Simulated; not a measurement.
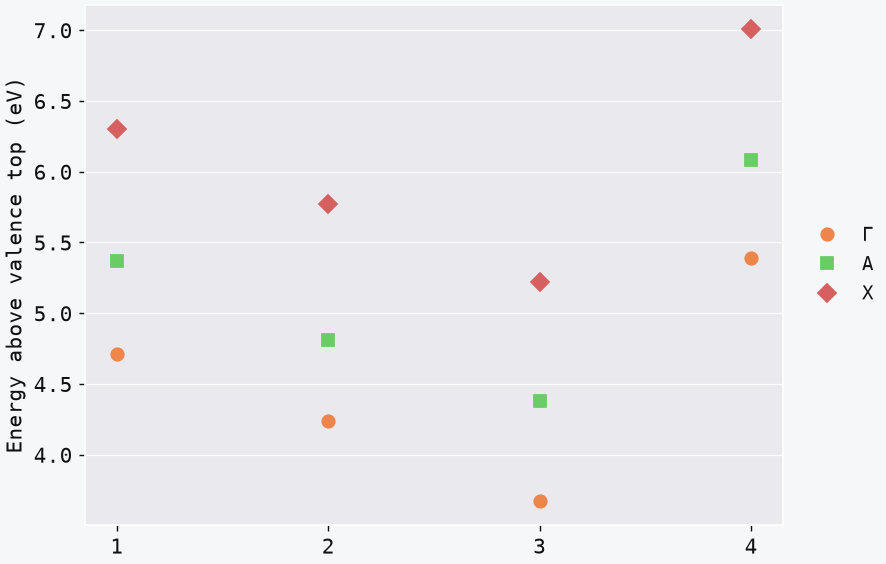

Lowest conduction level at each named k point, counted from the valence-band top at Γ, by several methods on one cell of NH4I, space group P4/nmm (No. 129), 12 atoms in the cell, relaxed with r2SCAN+rVV10; a = 6.066 Å, c = 4.318 Å (tetragonal axes). All runs are without spin-orbit coupling and carry no moments.

Question: Which column is which method? They are PBE, r2SCAN, PBE0 and HSE06.

Answer: 1 is HSE06; 2 is r2SCAN; 3 is PBE; 4 is PBE0.

```
method  program  Γ (eV)  A (eV)  X (eV)
   PBE  unnamed    3.67    4.38    5.22
r2SCAN  unnamed    4.24    4.81    5.77
 HSE06  unnamed    4.71    5.37    6.30
  PBE0  unnamed    5.39    6.08    7.01
```

Question: Does PBE0 shift these levels rigidly from PBE?

Answer: The shifts are +1.72 eV at Γ, +1.70 eV at A and +1.79 eV at X, and at points that aren't plotted +1.78 eV (Z), +1.77 eV (R) and +1.77 eV (M): over the named points that both runs hold, a spread of 0.09 eV on a mean of 1.76 eV, so one shift describes them well.

Settings. PBE: built-in PAW set, 4×4×6 k mesh, 420 eV cutoff, Fermi-Dirac smearing of 0.02 eV. r2SCAN: built-in PAW set, 4×4×6 k mesh, 500 eV cutoff, fixed occupations. HSE06: built-in PAW set, 4×4×4 k mesh, 420 eV cutoff, fixed occupations. PBE0: built-in PAW set, 4×4×4 k mesh, 420 eV cutoff, fixed occupations.

Spin-orbit coupling is left out, which matters for I. The cell comes from a database of computed structures, and whether it is the stable form of this composition wasn't checked. r2SCAN, HSE06 and PBE0: the PAW data sets were made with another functional. LDA, GGA and most meta-GGA functionals understate gaps.

Wall times with 12 atoms in the input: PBE band structure, 21 s; r2SCAN single point, 28 s; HSE06 single point, 86 s; PBE0 single point, 94 s. They ran on one NVIDIA H100 GPU, with 2 threads of AMD EPYC 7R13 (Zen 3). Each time covers all that its run computed. The hosts were shared with other jobs. The program was a development build.
